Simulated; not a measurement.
Single-point calculation, with input and output: PtS₂ (part 1 of 2)

System: PtS₂ (3 atoms in the cell).
Method: DFT r2SCAN, scalar-relativistic, plane waves, PAW, spin-polarised.

The structure derives from an entry of the Crystallography Open Database. It belongs to a series of runs on one base structure; here: random orbitals: harmonics, high filling. Figures and captions count atoms from 1; the log counts them from 0 in places.

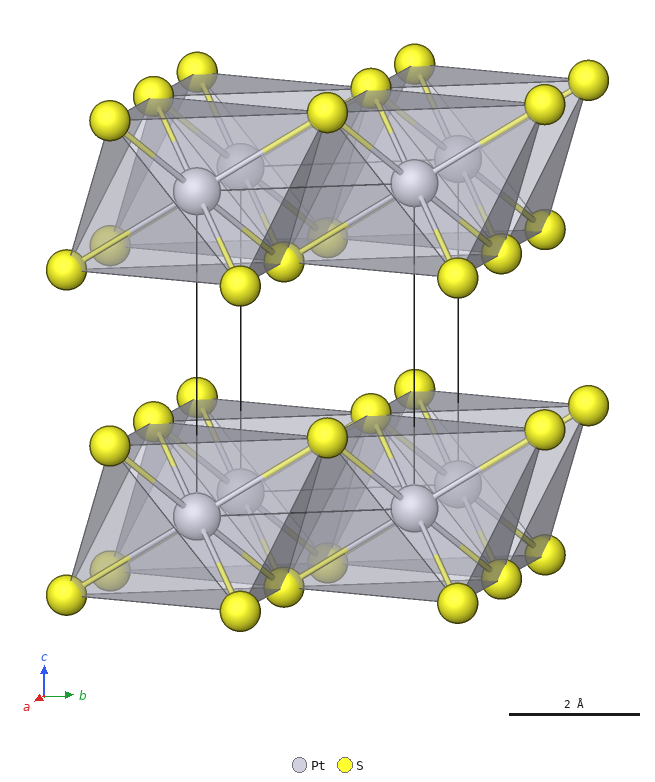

*The structure as given in the input (polyhedral view of the cell of the calculation, seen slightly off an axis; polyhedra are completed across the faces of the cell).*

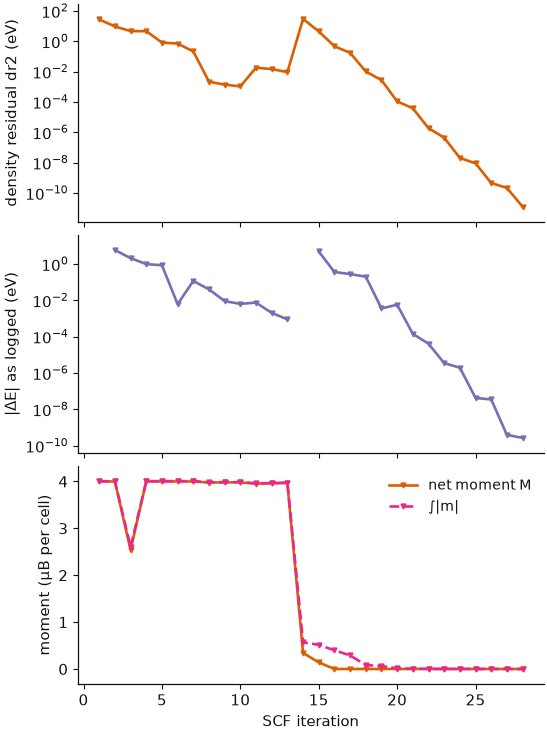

*Convergence of the self-consistent field: density residual dr2, size of the energy change and magnetic moment against the SCF iteration.*

The residual falls unevenly and jumps up by a factor of two or more 2 times on the way down. The net moment goes from 4.0 to 0.0 μB per cell, and ∫|m| falls to zero.

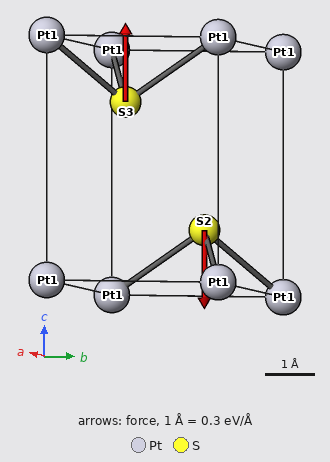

*Forces on the atoms as red arrows (ball-and-stick view of the cell of the calculation, seen at an oblique angle; atoms are numbered from 1 in the order of the input).*

The largest act on S2, S3 (0.49 eV/Å). The geometry is not a stationary point of this energy.

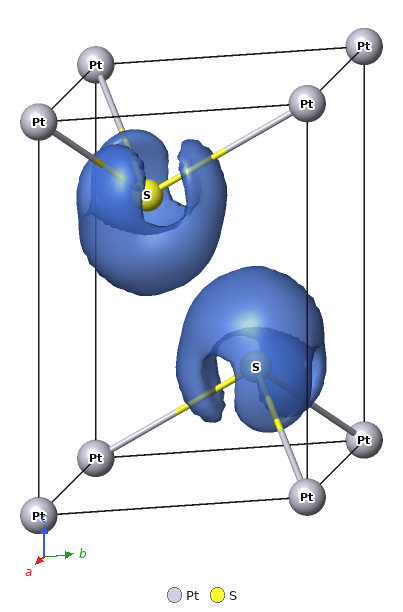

*Isosurface of the electron localisation function at 0.8 (blue), seen slightly off an axis. Core shells and regions of very low density are left out. Sticks mark near contacts. The outline is the cell set on symmetry axes.*

Profiles from the grid: Pt–S (2.40 Å): the ELF is about 0.50 at the midpoint. The plotted fields are those of the smooth pseudo-waves, so they aren't physical inside the PAW spheres.

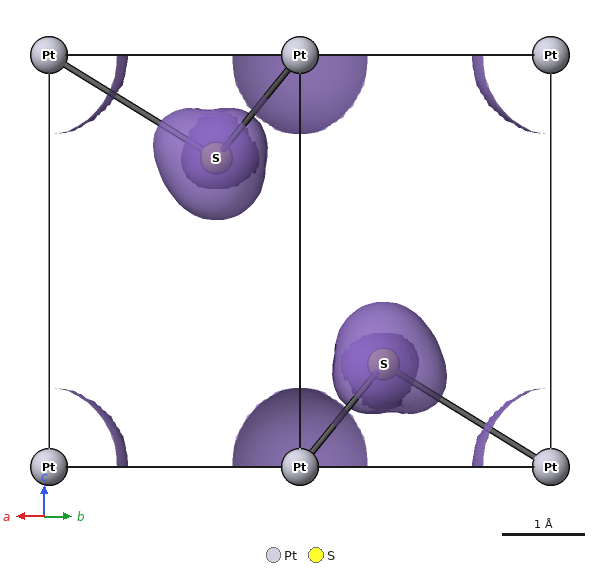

*Isosurface of the valence pseudo-density at 1 e/Å³ (purple), seen along [110]. Sticks mark near contacts. The outline is the cell set on symmetry axes.*

At this value the density breaks into separate islands; it holds about 55 % of the electrons treated as valence (semicore included). It is pinched off along the Pt–S (2.40 Å) contacts. On the grid the lowest density along these lines, outside the cores, is 0.66 e/Å³ (Pt–S, 2.40 Å).

The input that produced these results follows, with the program's output.

## Input
```yaml
crystal:
  lattice:
    - [3.54319954, 0.0, 0.0]
    - [-1.77159977, 3.06850081, 0.0]
    - [0.0, 0.0, 5.03880009]
  atoms:
    - { symbol: Pt, position: [0.0, 0.0, 0.0], spin: 4.0 }
    - { symbol: S, position: [0.3333333333, 0.6666666667, 0.25] }
    - { symbol: S, position: [0.6666666667, 0.3333333333, 0.75] }
basis:
  ecutwfc: 500
  ecutrho_ratio: 4
kpoints:
  mp_grid: { grid: [6, 6, 4] }
hamiltonian:
  xc: r2scan
  hubbard:
    sites:
      - { site: 0, l: d, u_eff: 0.0, starting_ns: [{ spin: up, occupation_matrix: s0up }, { spin: down, occupation_matrix: s0down }] }
    occupation_matrices:
      s0up:
        matrix:
          - [0.97, 0.0, 0.0, 0.0, 0.0]
          - [0.0, 0.97, 0.0, 0.0, 0.0]
          - [0.0, 0.0, 0.97, 0.0, 0.0]
          - [0.0, 0.0, 0.0, 0.97, 0.0]
          - [0.0, 0.0, 0.0, 0.0, 0.97]
      s0down:
        matrix:
          - [0.02, 0.0, 0.0, 0.0, 0.0]
          - [0.0, 0.02, 0.0, 0.0, 0.0]
          - [0.0, 0.0, 0.02, 0.0, 0.0]
          - [0.0, 0.0, 0.0, 0.97, 0.0]
          - [0.0, 0.0, 0.0, 0.0, 0.02]
    ns_hold: { iters: 12 }
scf:
  occupations: { method: gaussian, width: 0.05 }
  lower_state_search: "off"
  max_iter: 150
output:
  forces: true
  stress: true
  eigenvalues: true
  populations: true
  hubbard: { sites: [{ site: 0, l: d }] }
  write_density: true
  write_potential: true
  elf: true
  volumetric_format: npy
magnetization:
  spin_polarized: true
```

Run as:
```bash
dft run input.yaml --threads 4 --pin off --max-ram 6144MiB --backend cpu --events-out ev --progress --plain --runs-dir out
```

## The program's output
```
Warning: crystal.symmetry: narrowed to the stabiliser of the occupation matrices — unitary ops 12 → 4; lowered by the specified shell (site 0, l: d); largest admitted image defect 1.3e-15, smallest excluded 7.1e-1 — at a splitting's scale: the group the occupation matrices' own texture admits
Pt: projections on atomic orbitals take those of the free atom [Kr 4d10 4f14] 5s2 5p6 5d9 6s1, of charge +0.00 (hamiltonian.pseudopotentials.projection_atoms); the dataset's partial waves leave at most 9.1e-5 of an orbital's norm unspanned inside its sphere
S: projections on atomic orbitals take those of the free atom [Ne] 3s2 3p4, of charge +0.00 (hamiltonian.pseudopotentials.projection_atoms); the dataset's partial waves leave at most 1.6e-7 of an orbital's norm unspanned inside its sphere
Engine: dft, aarch64-unknown-linux-gnu
Pseudopotentials: kind: paw
Pseudopotential: Pt, paw, valence charge 18, recommended cutoff 500 eV (meta_gga), Pt.paw
Pseudopotential: S, paw, valence charge 6, recommended cutoff 500 eV (meta_gga), S.paw
Functional definition: r2SCAN
  parameter k0 = 0.174
  parameter k1 = 0.065
  parameter a1 = 4.9479
  exchange = r2scan_x(k0 = k0, k1 = k1, a1 = a1)
  correlation = r2scan_c
Crystal: 3 atoms, lattice volume = 54.783 Å³
Basis set: ecut = 500 eV, 1411 PW (Γ), exchange–correlation on 108×108×160 points (64 copies of the dense FFT grid, shifted against one another)
Bands: 21, of which v1, the nominal top of the filled ones, is band 15 counted from 1 (14 counted from 0)
Symmetry: 4 space group operations
k-points: 47 of 144
Non-local potential: Pt, projectors of the file, l = 0: 3, l = 1: 2, l = 2: 2, l = 3: 1
Non-local potential: S, projectors of the file, l = 0: 2, l = 1: 2, l = 2: 2
PAW form: soft (Blöchl's): semilocal exchange-correlation on the pseudo side does not see the compensation charge
PAW frozen core: Pt, regenerated for the run's functional (the file was generated under x = pbe(κ = 0.804, μ = 0.2195149727645171), c = pbe(β = 0.06672455060314922))
PAW frozen core: S, regenerated for the run's functional (the file was generated under x = pbe(κ = 0.804, μ = 0.2195149727645171), c = pbe(β = 0.06672455060314922))
PAW one-centre angular grid: Pt, 590 points (default); XC on 160 Gauss nodes
PAW one-centre angular grid: S, 302 points (default); XC on 160 Gauss nodes
Initial density: superposition of atomic densities (chi_scale 0.1, normalization cell)
Starting moments: Σ|m| = 4 μB on 1 of 3 sites
Initial wavefunctions: pseudopotential atomic-orbital guess
Functional: x = r2scan, c = r2scan; τ floored in thin density (d = 2e-4 eV/Å³)
```

The run behind this (3 atoms in its input) needed 15 s of wall time on 4 threads of Arm Neoverse V1, with a peak memory of 0.61 GiB. The host was shared, so the time is rough. The program was a development build.
